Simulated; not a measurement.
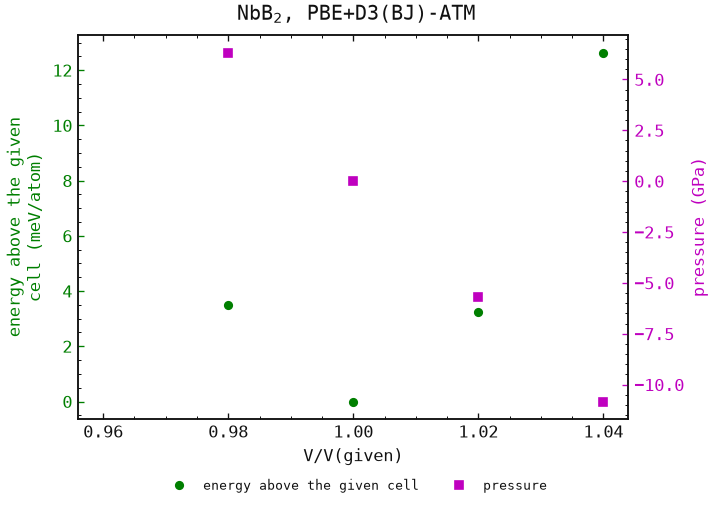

The figure shows the energy above the given cell and pressure against V/V(given) for NbB₂, space group P6/mmm (No. 191).

Starting cell:
```yaml
crystal:
  lattice:
    - [3.06956, 0.00000, 0.00000]
    - [-1.53478, 2.65831, 0.00000]
    - [0.00000, 0.00000, 3.34138]
  atoms:
    - { symbol: Nb, position: [0.00000, 0.00000, 0.00000] }
    - { symbol: B, position: [0.33333, 0.66667, 0.50000] }
    - { symbol: B, position: [0.66667, 0.33333, 0.50000] }
```

Method: plane-wave density functional theory, PAW datasets, Gaussian smearing 0.05 eV: equation of state, the given zero-pressure cell scaled in volume with shape and atoms relaxed (as far as symmetry leaves them free). Level: PBE with D3(BJ)-ATM, no spin polarisation. The state reached is without moments.

```tsv
setting	value
exact exchange fraction	0
fraction rule	fixed
exchange screening	0 1/Å
wave cutoff	420 eV
k mesh	8×8×8
```

V(given) is 9.09 Å³/atom.

The point at V/V(given) 0.96 is left out of the plot. What does the calculation give there?

| V/V(given) | energy above the given cell (meV/atom) | pressure (GPa) |
| --- | --- | --- |
| 0.96 | 14.58 | 13.28 |

Cost: 5 of the runs behind this (inputs of 3 atoms) needed 1.5 to 2.2 s of wall time each (median 2.1 s), on 4 threads of Arm Neoverse V1. Launch command: `dft run input.yaml --threads 4 --pin off --max-ram 8192MiB --backend cpu --events-out ev --progress --plain --runs-dir out`. The hosts were shared with other jobs. The program was a development build.
